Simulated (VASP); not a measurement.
Electronic-structure run of MnO (part 1 of 2)

- system: MnO (Cm, 2 atoms in the cell)
- method: Kohn-Sham DFT of a periodic cell, TPSS, VASP PAW PBE potentials, recommended, spin-polarised (VASP 6.6.1)

The structure derives from a Materials Project entry. It belongs to a series of runs on one base structure; here: xc = TPSS.

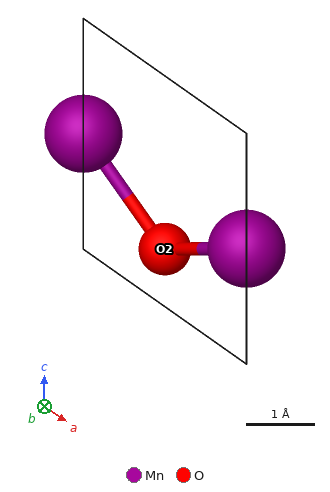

Figure 1. The structure as given in the input (ball-and-stick view of the reduced cell, along the b axis; atoms are numbered from 1 in the order of the input). Near neighbours in the crystal (not all of them lie inside the picture): Mn has 4 O at 2.10 Å; O has 4 Mn at 2.10 Å.

Results in brief:

```csv
quantity,value
outcome,converged
space group (tolerance 0.01 Å),Cm (8)
electrons treated,19
free energy,−26.2549 eV
Fermi energy of the self-consistent step,4.726 eV
gap on the k-point mesh,none (metallic)
gap on the band path,0.00 eV
net moment of the cell,5.00 μB
pressure,−5.47 GPa
largest force (length of the vector),0.002 eV/Å
hardware,"1 thread of Intel Xeon (Sapphire Rapids), 64 GiB of memory available, shared host"
wall time,8.8 min
peak memory,0.3 GiB
```

The cell is under a tension of 5.5 GPa at this level, so it is not at its volume of zero pressure.

INCAR:
```
SYSTEM = MnO
  PREC = Accurate
  ENCUT = 520
  EDIFF = 1E-7
  ISMEAR = -1
  SIGMA = 0.05
  LREAL = .False.
  LASPH = .True.
  NELM = 150
  ALGO = Normal
  ISIF = 2
  LWAVE = .False.
  LCHARG = .False.
  ISPIN = 2
  MAGMOM = 4 0
  LORBIT = 11
  LMAXMIX = 4
  METAGGA = TPSS
  LMIXTAU = .True.
  NBANDS = 20
```

KPOINTS:
```
regular mesh
0
Gamma
  7 7 7
  0 0 0
```

KPOINTS_OPT:
```
path XGY,LGZ,NGM,RG
10
line-mode
reciprocal
 0.0000000000  0.0000000000 -0.5000000000  X
 0.0000000000  0.0000000000  0.0000000000  G

 0.0000000000  0.0000000000  0.0000000000  G
 0.5000000000  0.0000000000  0.0000000000  Y

 0.5000000000  0.0000000000 -0.5000000000  L
 0.0000000000  0.0000000000  0.0000000000  G

 0.0000000000  0.0000000000  0.0000000000  G
-0.5000000000 -0.5000000000  0.5000000000  Z

-0.5000000000 -0.5000000000  0.0000000000  N
 0.0000000000  0.0000000000  0.0000000000  G

 0.0000000000  0.0000000000  0.0000000000  G
 0.0000000000 -0.5000000000  0.5000000000  M

 0.0000000000 -0.5000000000  0.0000000000  R
 0.0000000000  0.0000000000  0.0000000000  G
```

POSCAR:
```
MnO
1.0
    2.9712935166     -1.7169813801      0.0000000000
    2.9712935166      1.7169813801      0.0000000000
   -1.9846287531      0.0000000000      2.8103092467
Mn O
1 1
Direct
    0.5001990000      0.5001990000      0.5006650000
    0.7498025000      0.7498025000      0.2493360000
```

Run as:
```bash
cat potpaw_PBE.64/Mn_pv/POTCAR potpaw_PBE.64/O/POTCAR > POTCAR
mpirun -np 1 vasp_std > vasp.out
```

OSZICAR:
```
N       E                     dE             d eps       ncg     rms          rms(c)
DAV:   1     0.182460753261E+03    0.18246E+03   -0.10770E+04  8032   0.108E+03
DAV:   2    -0.171510676684E+01   -0.18418E+03   -0.17188E+03  8172   0.333E+02
DAV:   3    -0.116309366289E+02   -0.99158E+01   -0.98094E+01  9236   0.882E+01
DAV:   4    -0.117137387661E+02   -0.82802E-01   -0.82776E-01  9148   0.816E+00
DAV:   5    -0.117144415500E+02   -0.70278E-03   -0.70277E-03  9164   0.755E-01    0.140E+01
DAV:   6    -0.273146765703E+02   -0.15600E+02   -0.84127E+01  8400   0.100E+02    0.117E+01
DAV:   7    -0.266084800152E+02    0.70620E+00   -0.14931E+00  9868   0.131E+01    0.909E+00
DAV:   8    -0.262427531608E+02    0.36573E+00   -0.15147E+00  8664   0.103E+01    0.522E+00
DAV:   9    -0.262536804815E+02   -0.10927E-01   -0.33243E-01  8464   0.505E+00    0.182E+00
DAV:  10    -0.262542194376E+02   -0.53896E-03   -0.39399E-02  8460   0.202E+00    0.103E+00
DAV:  11    -0.262535851669E+02    0.63427E-03   -0.45613E-02  8412   0.235E+00    0.510E-01
DAV:  12    -0.262548716637E+02   -0.12865E-02   -0.68609E-03  8872   0.664E-01    0.148E-01
DAV:  13    -0.262548315665E+02    0.40097E-04   -0.55508E-04  8532   0.275E-01    0.583E-02
DAV:  14    -0.262548570274E+02   -0.25461E-04   -0.17759E-04  8628   0.119E-01    0.463E-02
DAV:  15    -0.262548498600E+02    0.71674E-05   -0.30740E-05  8740   0.633E-02    0.205E-02
DAV:  16    -0.262548534386E+02   -0.35786E-05   -0.66486E-06  8628   0.224E-02    0.706E-03
DAV:  17    -0.262548525220E+02    0.91666E-06   -0.30303E-06  9964   0.155E-02    0.313E-03
DAV:  18    -0.262548532537E+02   -0.73169E-06   -0.40754E-07  8528   0.633E-03    0.139E-03
DAV:  19    -0.262548532666E+02   -0.12896E-07   -0.80931E-08  7844   0.254E-03
   1 F= -.26254853E+02 E0= -.26254047E+02  d E =-.161274E-02  mag=     4.9997
       N       E                     dE             ncg
DAV:   1    -0.592675657158E+04   -0.32316E+05     5600
DAV:   2    -0.180175208600E+05   -0.12091E+05     5712
DAV:   3    -0.185921278216E+05   -0.57461E+03     6416
DAV:   4    -0.185973480112E+05   -0.52202E+01     6236
DAV:   5    -0.185974068590E+05   -0.58848E-01     6308
DAV:   6    -0.185974081944E+05   -0.13355E-02     6372
DAV:   7    -0.185974082335E+05   -0.39107E-04     6288
DAV:   8    -0.185974082348E+05   -0.12974E-05     5736
DAV:   9    -0.185974082349E+05   -0.42121E-07     3964
```

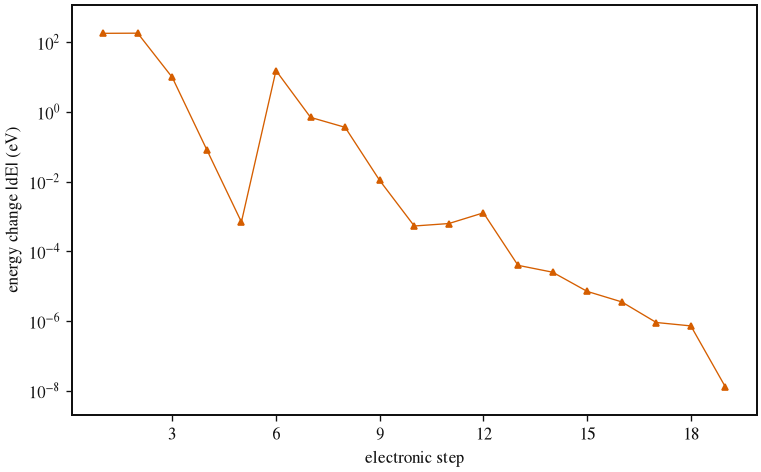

Figure 2. Convergence of the self-consistent field: energy change |dE| against the electronic step. It takes 19 electronic steps. The density is held fixed in the first few steps, and dE rises again when its update begins.

Parts of OUTCAR:
```
SYSTEM = MnO
   PREC = Accurate
   ENCUT = 520
   EDIFF = 1E-7
   ISMEAR = -1
   LREAL = .False.
   LASPH = .True.
   NELM = 150
   ISIF = 2
   ISPIN = 2
   LORBIT = 11
   METAGGA = TPSS

 ion  position               nearest neighbor table
   1  0.500  0.500  0.501-   2 2.10   2 2.10   2 2.10   2 2.10
   2  0.750  0.750  0.249-   1 2.10   1 2.10   1 2.10   1 2.10

  LATTYP: Found a base centered monoclinic cell.
 ALAT       =     5.9425870332
 B/A-ratio  =     0.5778565364
 C/A-ratio  =     0.5789455757
 COS(beta)  =    -0.5768541066

  Lattice vectors:

 A1 = (   2.9712935166,  -1.7169813801,   0.0000000000)
 A2 = (   2.9712935166,   1.7169813801,   0.0000000000)
 A3 = (  -1.9846287531,   0.0000000000,   2.8103092467)

Analysis of symmetry for initial positions (statically):
=====================================================================
 Subroutine PRICEL returns:
 Original cell was already a primitive cell.

 Routine SETGRP: Setting up the symmetry group for a
 base centered monoclinic supercell.

 Subroutine GETGRP returns: Found  2 space group operations
 (whereof  2 operations were pure point group operations)
 out of a pool of  4 trial point group operations.

The static configuration has the point symmetry C_1h.

Analysis of symmetry for dynamics (positions and initial velocities):
=====================================================================
 Subroutine PRICEL returns:
 Original cell was already a primitive cell.

 Routine SETGRP: Setting up the symmetry group for a
 base centered monoclinic supercell.

 Subroutine GETGRP returns: Found  2 space group operations
 (whereof  2 operations were pure point group operations)
 out of a pool of  4 trial point group operations.

The dynamic configuration has the point symmetry C_1h.

Analysis of structural, dynamic, and magnetic symmetry:
=====================================================================
 Subroutine PRICEL returns:
 Original cell was already a primitive cell.

 Routine SETGRP: Setting up the symmetry group for a
 base centered monoclinic supercell.

 Subroutine GETGRP returns: Found  2 space group operations
 (whereof  2 operations were pure point group operations)
 out of a pool of  4 trial point group operations.

The overall configuration has the point symmetry C_1h.

 Subroutine INISYM returns: Found  2 space group operations
 (whereof  2 operations are pure point group operations),
 and found     1 'primitive' translations

----------------------------------------------------------------------------------------

                                     Primitive cell

  volume of cell :      28.6745

  direct lattice vectors                    reciprocal lattice vectors
     2.971293517 -1.716981380  0.000000000     0.168276879 -0.291208749  0.118836435
     2.971293517  1.716981380  0.000000000     0.168276879  0.291208749  0.118836435
    -1.984628753  0.000000000  2.810309247     0.000000000  0.000000000  0.355832726

  length of vectors
     3.431706605  3.431706605  3.440434471     0.356709605  0.356709605  0.355832726

  position of ions in fractional coordinates (direct lattice)
     0.500199000  0.500199000  0.500665000
     0.749802500  0.749802500  0.249336000

  ion indices of the primitive-cell ions
   primitive index   ion index
                 1           1
                 2           2

----------------------------------------------------------------------------------------

 KPOINTS: regular mesh

Automatic generation of k-mesh.
 Grid dimensions read from file:
 generate k-points for:    7    7    7

 Generating k-lattice:

  Cartesian coordinates                     Fractional coordinates (reciprocal lattice)
     0.024039554 -0.041601250  0.016976634     0.142857143 -0.000000000  0.000000000
     0.024039554  0.041601250  0.016976634    -0.000000000  0.142857143  0.000000000
     0.000000000  0.000000000  0.050833247     0.000000000  0.000000000  0.142857143

  Length of vectors
     0.050958515  0.050958515  0.050833247

  Shift w.r.t. Gamma in fractional coordinates (k-lattice)
     0.000000000  0.000000000  0.000000000

 Subroutine IBZKPT returns following result:
 ===========================================

 Found    100 irreducible k-points:

 Following reciprocal coordinates:
            Coordinates               Weight
  0.000000  0.000000  0.000000      1.000000
  0.142857 -0.000000 -0.000000      4.000000
  0.285714 -0.000000 -0.000000      4.000000
  0.428571 -0.000000 -0.000000      4.000000
  0.142857  0.142857 -0.000000      2.000000
  0.285714  0.142857 -0.000000      4.000000
  0.428571  0.142857 -0.000000      4.000000
 -0.428571  0.142857  0.000000      4.000000
 -0.285714  0.142857  0.000000      4.000000
 -0.142857  0.142857  0.000000      2.000000
  0.285714  0.285714 -0.000000      2.000000
  0.428571  0.285714 -0.000000      4.000000
 -0.428571  0.285714  0.000000      4.000000
 -0.285714  0.285714  0.000000      2.000000
  0.428571  0.428571 -0.000000      2.000000
 -0.428571  0.428571  0.000000      2.000000
  0.000000  0.000000  0.142857      2.000000
  0.142857 -0.000000  0.142857      4.000000
  0.285714 -0.000000  0.142857      4.000000
  0.428571 -0.000000  0.142857      4.000000
 -0.428571  0.000000  0.142857      4.000000
 -0.285714  0.000000  0.142857      4.000000
 -0.142857  0.000000  0.142857      4.000000
  0.142857  0.142857  0.142857      2.000000
 [... further k-points ...]
   k-points           NKPTS =    100   k-points in BZ     NKDIM =    100   number of bands    NBANDS=     20
   number of dos      NEDOS =    301   number of ions     NIONS =      2
   total plane-waves  NPLWV =  21952
   dimension x,y,z NGX =    28 NGY =   28 NGZ =   28
   dimension x,y,z NGXF=    56 NGYF=   56 NGZF=   56
   ions per type =               1   1
   NGX,Y,Z   is equivalent  to a cutoff of  13.56, 13.56, 13.53 a.u.
   NGXF,Y,Z  is equivalent  to a cutoff of  27.13, 27.13, 27.06 a.u.
 SYSTEM =  MnO
   PREC   = accura    normal or accurate (medium, high low for compatibility)
   ISTART =      0    job   : 0-new  1-cont  2-samecut
   ICHARG =      2    charge: 1-file 2-atom 10-const
   ISPIN  =      2    spin polarized calculation?
   LNONCOLLINEAR =      F non collinear calculations
   LSORBIT =      F    spin-orbit coupling
   LASPH  =      T    aspherical Exc in radial PAW
   ENCUT  =  520.0 eV  38.22 Ry    6.18 a.u.   6.38  6.38  6.40*2*pi/ulx,y,z
   NELM   =    150;   NELMIN=  2; NELMDL= -5     # of ELM steps
   EDIFF  = 0.1E-06   stopping-criterion for ELM
   LREAL  =      F    real-space projection
   EDIFFG = 0.1E-05   stopping-criterion for IOM
   NSW    =      0    number of steps for IOM
   IBRION =     -1    ionic relax: 0-MD 1-quasi-New 2-CG
   NFREE  =      0    steps in history (QN), initial steepest desc. (CG)
   ISIF   =      2    stress and relaxation
   ISYM   =      2    0-nonsym 1-usesym 2-fastsym
   POTIM  = 0.5000    time-step for ionic-motion
   TEBEG  =    0.0;   TEEND  =   0.0 temperature during run
   PSTRESS=    0.0 pullay stress
   NELECT =      19.0000    total number of electrons
   NUPDOWN=      -1.0000    fix difference up-down
   EMIN   =  10.00;   EMAX   =-10.00  energy-range for DOS
   EFERMI =   0.00;   METHOD = LEGACY
   ISMEAR =    -1;   SIGMA  =   0.05  broadening in eV -4-tet -1-fermi 0-gaus
   EFERMI_NEDOS =   21; number of points for ismear=-14 and -15
   IALGO  =     38    algorithm
   IMIX   =      4    mixing-type and parameters
     AMIX     =   0.40;   BMIX     =  1.00
     AMIX_MAG =   1.60;   BMIX_MAG =  1.00
  volume/ion in A,a.u.               =      14.34        96.75
  Fermi-wavevector in a.u.,A,eV,Ry     =   1.427231  2.697076 27.714910  2.036988
  Thomas-Fermi vector in A             =   2.547423
   LORBIT       =     11    0 simple, 1 ext, 2 COOP (PROOUT), +10 PAW based schemes
   METAGGA = TPSS    functional components
   LHFCALC =     F    Hartree Fock is set to
   AEXX    =    0.0000 exact exchange contribution
   IVDW    =     0    specifies the selected vdW correction
   LEPSILON=     F    determine dielectric tensor
   LRPA    =     F    only Hartree local field effects (RPA)
 spin polarized calculation
  energy-cutoff  :      520.00
  volume of cell :       28.67
 maximum number of plane-waves:       784
 NGX is ok and might be reduce to    28
   NGX = 13   NGY = 13   NGZ = 13

 number of electron      19.0000010 magnetization       4.9997393
```
